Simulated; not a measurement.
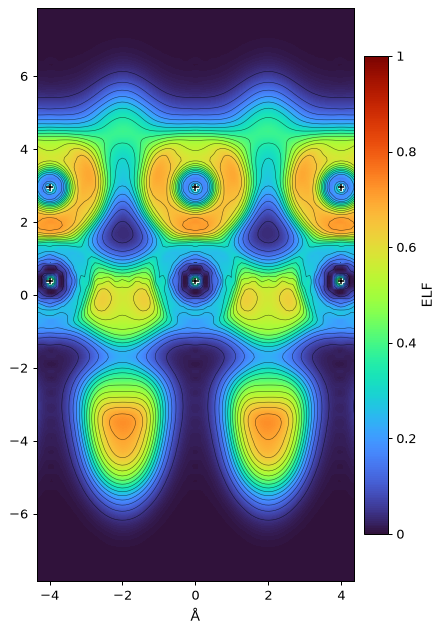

The ELF on a plane through atoms (crosses mark nuclei in the plane).

These are results of an electronic-structure code, DFT PBEsol, scalar-relativistic, plane waves, PAW, not measurements.

Candidates:
A. GaAs (slab), a = 4.00 Å, b = 4.00 Å, c = 24.35 Å, α = 90.00°, β = 90.00°, γ = 120.00°. Relaxed with some atoms or directions held in place (force components of up to 0.6 eV/Å remain).
B. Al, a = 3.21 Å, b = 3.21 Å, c = 3.21 Å, α = 90.00°, β = 90.00°, γ = 90.00°. Space group Im-3m; a cell that goes back to a database of computed crystals (as listed there, or changed since), not necessarily the ambient phase; computed without spin polarisation.
C. Ga3As3C (slab), a = 4.00 Å, b = 4.00 Å, c = 26.35 Å, α = 90.00°, β = 90.00°, γ = 120.00°. Relaxed with some atoms or directions held in place (force components of up to 0.3 eV/Å remain); spin-polarised.

> Which system is this?

Candidate A: GaAs on the (100) plane of the calculation cell, a cut from vacuum to vacuum, which holds Ga and As. Ga–As (2.57 Å): the ELF is about 0.65 at the midpoint.

Wall times: PBEsol cell relaxation, 2 s; PBEsol relaxation (2 runs, 6 to 7 atoms), 22 s to 1.9 min each. They ran on 2 threads of Arm Neoverse V2 or Intel Xeon 6975P-C (Granite Rapids). Each time covers all that its run computed. The hosts were shared, so the times are rough. The program was a development build.
